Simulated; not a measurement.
## SnO: 8 runs along one coordinate

System: SnO (P4mm, 4 atoms in the cell).
Method: DFT PBE+D3(BJ), scalar-relativistic, plane waves, PAW, no spin polarisation.

The 8 runs differ only in the geometry, by a shift of atoms along one path in a fixed cell. The shift s is measured from run 5: O3 moves along the Cartesian direction (0.00, 0.00, 1.00), and Sn1, Sn2 and O4 with it in fixed proportion. The structure derives from an entry of the Crystallography Open Database.

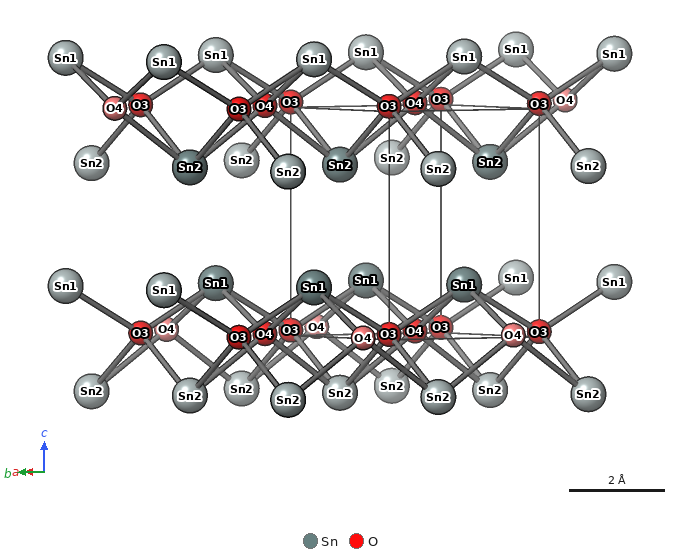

Figure 1. The structure of run 5 (ball-and-stick view of the cell of the calculation, repeated 1 × 2 × 1, seen at an oblique angle; neighbours outside the cell are drawn fainter; atoms are numbered from 1 in the order of the input). An atom can appear more than once, as a periodic image.

**Input of run 5**
```yaml
crystal:
  lattice:
    - [3.802, 0.0, 0.0]
    - [0.0, 3.802, 0.0]
    - [0.0, 0.0, 4.836]
  atoms:
    - { symbol: Sn, position: [0.0, 0.5, 0.235364753] }
    - { symbol: Sn, position: [0.5, 0.0, 0.758364753] }
    - { symbol: O, position: [0.0, 0.0, 0.0232630273] }
    - { symbol: O, position: [0.5, 0.5, 0.0232630273] }
basis:
  ecutwfc: 420
kpoints:
  mp_grid: { grid: [12, 12, 10] }
hamiltonian:
  xc: pbe
  dispersion: d3bj
scf:
  occupations: { method: gaussian, width: 0.15 }
output:
  forces: true
  stress: true
  eigenvalues: true
```

Command:
```bash
dft run input.yaml --threads 2 --pin off --max-ram 5120MiB --backend cpu --events-out ev --progress --plain --runs-dir out
```

Run 6 differs from it as follows:
```diff
-    - { symbol: Sn, position: [0.0, 0.5, 0.235364753] }
-    - { symbol: Sn, position: [0.5, 0.0, 0.758364753] }
-    - { symbol: O, position: [0.0, 0.0, 0.0232630273] }
-    - { symbol: O, position: [0.5, 0.5, 0.0232630273] }
+    - { symbol: Sn, position: [0.0, 0.5, 0.2332745883] }
+    - { symbol: Sn, position: [0.5, 0.0, 0.7562745883] }
+    - { symbol: O, position: [0.0, 0.0, 0.0387717122] }
+    - { symbol: O, position: [0.5, 0.5, 0.0387717122] }
```

**Results, with one run withheld**

| run | shift s of O3 (Å) | free energy per atom, from the lowest run given (meV) | pressure (GPa) | force along the path (eV/Å) |
| --- | --- | --- | --- | --- |
| 1 | −0.4125 | 190.24 | 4.46 | 4.745 |
| 2 | −0.2625 | 48.07 | 2.67 | 2.685 |
| 3 | −0.0750 | 0.00 | 2.07 | −0.696 |
| 4 | −0.0375 | 9.76 | 2.19 | −1.383 |
| 5 | 0.0000 | 25.86 | 2.39 | −2.049 |
| 6 | 0.0750 | ? | ? | ? |
| 7 | 0.1125 | 109.45 | 3.43 | −3.829 |
| 8 | 0.1500 | 147.70 | 3.92 | −4.320 |

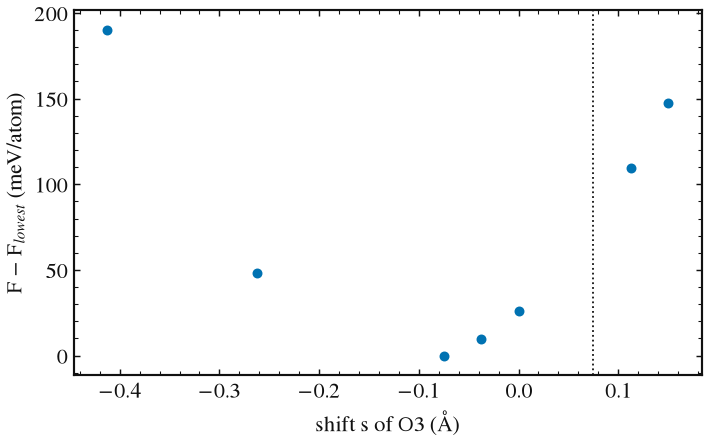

Figure 2. Free energy per atom of the runs given; the dotted line marks run 6.

What should run 6 give?

A cubic polynomial in the coordinate, fitted to the 7 runs given, misses them by at most 1.23 meV per atom. With x = s + 0.0750, it reads F = 1.1186 + 155.92 x + 2182.4 x² + 173.57 x³ (meV per atom). At run 6 it gives 74.20 meV per atom, and the run itself gives 76.08. The slope of the fit gives a force −dF/ds of −3.289 eV/Å along the path (summed over the atoms that move), and the printed forces give −3.282 eV/Å. The fit has its minimum at s = −0.1109 Å.

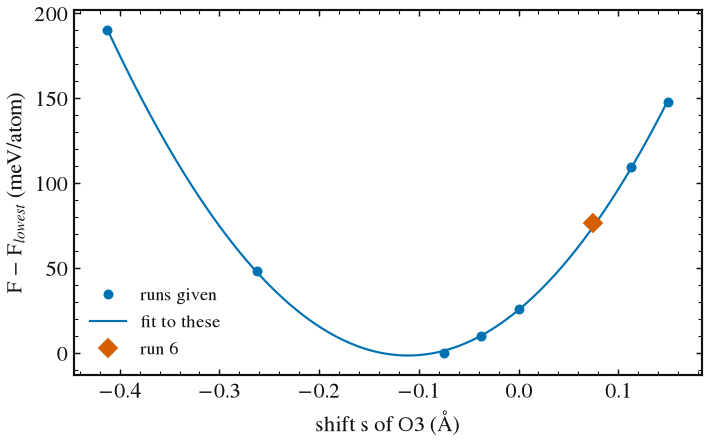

Figure 3. The fit and the withheld run.

**Output, shortened to warnings, some set-up lines, iterations and results (run 6)**
```
Basis set: ecut = 420 eV, 1361 PW (Γ), exchange–correlation on 54×54×72 points (8 copies of the dense FFT grid, shifted against one another)
Symmetry: 8 space group operations
k-points: 168 of 1440 (time reversal used)
Initial density: superposition of atomic densities (neutral atoms: chi_scale 0, normalization atom), corrected by the library's trained network
[...]
SCF iter   1: F=—  HF=-13183.978846 eV  |F-HF|=—  |Δ(HF+E_count)|=         —  Δρ=2.27e-3  dr2=2.27e-3  ethr=1.77e-3  ⟨swp⟩=5.5  Hψ=18114  notcnv=0
SCF iter   2: F=—  HF=-13183.978317 eV  |F-HF|=—  |Δ(HF+E_count)|=   5.29e-4  Δρ=1.26e-3  dr2=8.02e-4  ethr=5.68e-6  ⟨swp⟩=2.0  Hψ=7937  notcnv=0
SCF iter   3: F=—  HF=-13183.978654 eV  |F-HF|=—  |Δ(HF+E_count)|=   3.37e-4  Δρ=3.34e-4  dr2=9.87e-5  ethr=2.01e-6  ⟨swp⟩=3.0  Hψ=7414  notcnv=0
SCF iter   4: F=—  HF=-13183.978679 eV  |F-HF|=—  |Δ(HF+E_count)|=   2.52e-5  Δρ=1.32e-4  dr2=1.66e-5  ethr=2.47e-7  ⟨swp⟩=3.0  Hψ=7404  notcnv=0
SCF iter   5: F=—  HF=-13183.978683 eV  |F-HF|=—  |Δ(HF+E_count)|=   3.41e-6  Δρ=4.41e-5  dr2=2.05e-6  ethr=4.14e-8  ⟨swp⟩=2.0  Hψ=5352  notcnv=0
SCF iter   6: F=—  HF=-13183.978683 eV  |F-HF|=—  |Δ(HF+E_count)|=   1.91e-7  Δρ=3.70e-5  dr2=1.00e-6  ethr=5.12e-9  ⟨swp⟩=2.0  Hψ=7347  notcnv=0
SCF iter   7: F=—  HF=-13183.978683 eV  |F-HF|=—  |Δ(HF+E_count)|=   1.39e-7  Δρ=1.06e-5  dr2=1.07e-7  ethr=2.50e-9  ⟨swp⟩=2.0  Hψ=5532  notcnv=0
SCF iter   8: F=-13183.978683 eV  HF=-13183.978683 eV  |F-HF|=2.91e-9  |Δ(HF+E_count)|=   4.87e-8  Δρ=3.48e-6  dr2=1.24e-8  ethr=2.50e-10  ⟨swp⟩=5.0  Hψ=13875  notcnv=0
SCF 1 converged in 8 iterations: F = -13183.978683 eV  dr2 = 1.24e-8
SCF converged after 8 iterations
Free energy (F): -13183.978683 eV
Harris-Foulkes:  -13183.978683 eV  (|F-HF|=2.91e-9)
Internal energy: -13183.976906 eV  (E = F + TS)
E sigma→0 (E₀):  -13183.977795 eV
Entropy (-TS):   -0.001776 eV (-0.444 meV/atom)
Fermi energy:    10.119079 eV
--- Per-component energies (eV) ---
  E_band       = -184.053121
  E_kinetic    = 725.227786
  E_local      = -2667.604068  (includes V_loc(G=0)·N_el)
  E_nonlocal   = 32.448908
  E_hartree    = 1444.989771
  E_xc         = -912.977018
  E_vxc        = -380.736100  (∫ρ·V_xc dr)
  E_paw        = -8589.953711  (= ΣΔE_a)
  E_vpaw       = -783.372204  (= ΣTr[D̂ρ^β])
  E_aug_tail   = 0.004855  (compensation charges beyond the density's cutoff)
  E_ewald      = -3215.171981
  E_disp       = -0.941450  (pairwise vdW)
  E_smearing   = -0.001776  (= −TS)
  E_closure    = -0.000000  (closes the sum)
  Σ components = -13183.978683   (vs F -13183.978683, Δ=0.00e0)
--- Forces (eV/Å), atoms counted from 1 ---
  atom   1  Sn    -0.00000000     0.00000000     2.15290917
  atom   2  Sn     0.00000000     0.00000000     0.73890333
  atom   3  O      0.00000000     0.00000000    -1.44591718
  atom   4  O     -0.00000000     0.00000000    -1.44591718
  max |Σ_I F_I| component: 2.19e-5 eV/Å
--- Stress (GPa, compression-positive) ---
        4.208953       0.000000       0.000000
        0.000000       4.208953       0.000000
        0.000000       0.000000       0.628324
  P = ⅓ Tr σ = 3.0154 GPa (30.154 kbar)
```

Time and hardware: 7 timed runs behind this (PBE+D3(BJ) single point; inputs of 4 atoms) needed 6 to 6.5 s of wall time each (median 6.1 s), on 2 threads of Intel Xeon 6975P-C (Granite Rapids). The hosts were shared, and the program was a development build.
